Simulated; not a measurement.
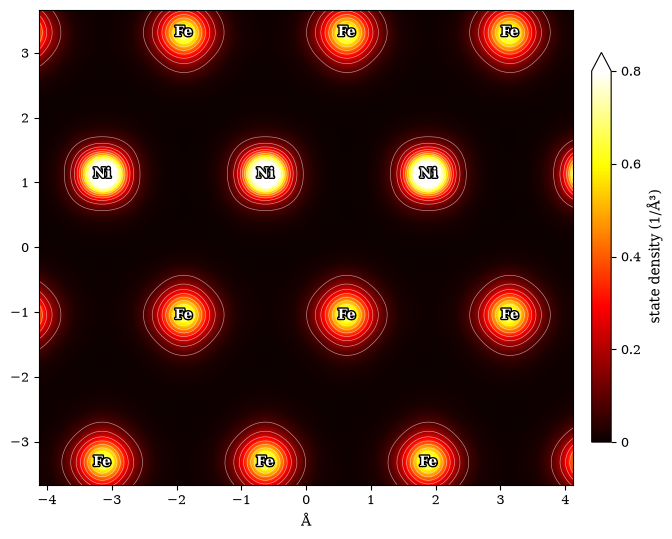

*Fe2Ni. Density of the Kohn–Sham states from −1.2 to 0.0 eV about the Fermi level (the filled states just under the Fermi level), scaled to one electron a cell: a map on the (101) plane of the conventional cell.*

Space group P-3m1; the calculation finds a residual pressure of about −8 GPa at this fixed cell; spin-polarised. Net moment 5.8 μB in the 3-atom cell of the calculation; not all magnetic orders were tried. The cell comes from a database of computed structures, not from a measurement.

All numbers below come from an electronic-structure code, DFT PBEsol, scalar-relativistic, plane waves, PAW.

The plotted fields are those of the smooth pseudo-waves, so they aren't physical inside the PAW spheres.

Question: Which atoms and orbitals make up these states?

Answer: Projected on a minimal set of atomic orbitals (Löwdin), they are Fe 3d (65 %) and Ni 3d (35 %). In space (atomic cells sized by Bader volumes) the density divides as Fe about 65 % and Ni about 35 %. It nearly vanishes midway along the shortest Ni–Ni contact. Its net spin polarisation is +6 % (up less down). Little of the density lies between the atoms' surroundings.

Of two timed runs behind this (inputs of 3 atoms), the shorter took 17 s of wall time and the longer 48 s, on 2 threads of Arm Neoverse N1. Launch command: `dft run input.yaml --threads 2 --pin off --max-ram 4096MiB --backend cpu --events-out ev --progress --plain --runs-dir out`. The hosts were shared, so the times are rough. The program was a development build.
